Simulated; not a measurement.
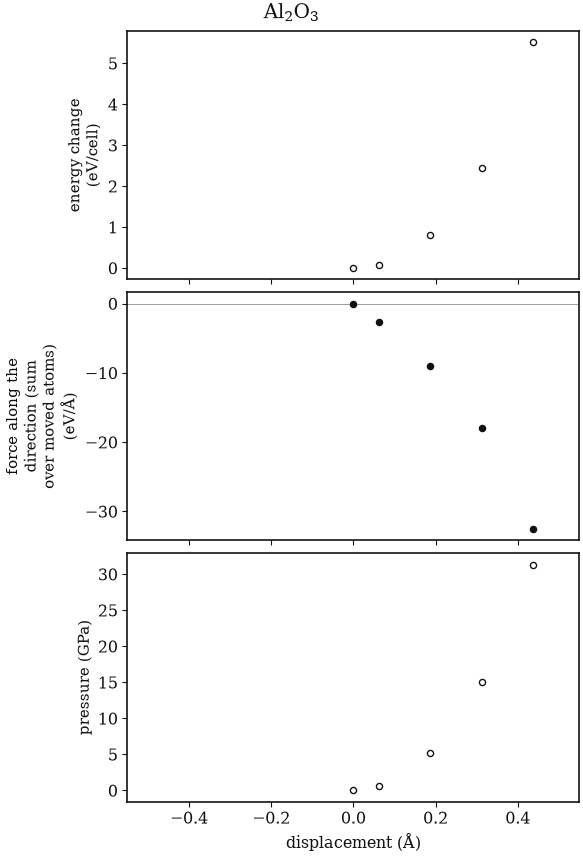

The picture above shows the energy change, force along the direction (sum over moved atoms) and pressure against displacement for Al₂O₃, space group R-3c (No. 167).

Structure:
```
CELL_PARAMETERS angstrom
2.40435 1.38815 4.37448
-2.40435 1.38815 4.37448
0.00000 -2.77631 4.37448
ATOMIC_POSITIONS crystal
Al 0.85215 0.85215 0.85215
Al 0.64785 0.64785 0.64785
Al 0.14785 0.14785 0.14785
Al 0.35215 0.35215 0.35215
O 0.05618 0.44382 0.75000
O 0.75000 0.05618 0.44382
O 0.44382 0.75000 0.05618
O 0.94382 0.55618 0.25000
O 0.25000 0.94382 0.55618
O 0.55618 0.25000 0.94382
```

Calculation: all atoms of one element of a crystal moved along a line, all else fixed, by plane-wave density functional theory with PAW datasets, free energies less that of the undisturbed cell, pressure positive in compression; scalar-relativistic. Level: PBE, no spin polarisation.

wave cutoff 420 eV; k mesh 6×6×6; occupations Gaussian; smearing width 0.05 eV; k shift (0, 0, 0) (mesh steps); start relaxed; moved element O; direction (0.4973, −0.7407, 0.4518) (Cartesian unit vector).

The points at displacement −0.375, −0.125, 0.25 and 0.5 follow from computed ones by symmetry.

The points at displacement −0.5000 Å, −0.3750 Å, −0.2500 Å, −0.1250 Å, 0.1250 Å, 0.2500 Å, 0.3750 Å and 0.5000 Å are left out of the plot. What values does the calculation give there?

```tsv
displacement (Å)	energy change (eV/cell)	force along the direction (sum over moved atoms) (eV/Å)	pressure (GPa)
-0.5000	7.87	43.5	42.6
-0.3750	3.74	24.3	22.2
-0.2500	1.48	12.9	9.4
-0.1250	0.34	5.6	2.3
0.1250	0.34	-5.6	2.3
0.2500	1.48	-12.9	9.4
0.3750	3.74	-24.3	22.2
0.5000	7.87	-43.5	42.6
```

Timing: 9 of the runs behind this (PBE single point; inputs of 10 atoms) took 2.5 to 9.2 s of wall time each (median 7.1 s), on 2 threads of Arm Neoverse V2 or Intel Xeon 6975P-C (Granite Rapids). Launch command: `dft run input.yaml --threads 2 --pin off --max-ram 5120MiB --backend cpu --events-out ev --progress --plain --runs-dir out`. The hosts were shared, so the times are rough. The program was a development build.
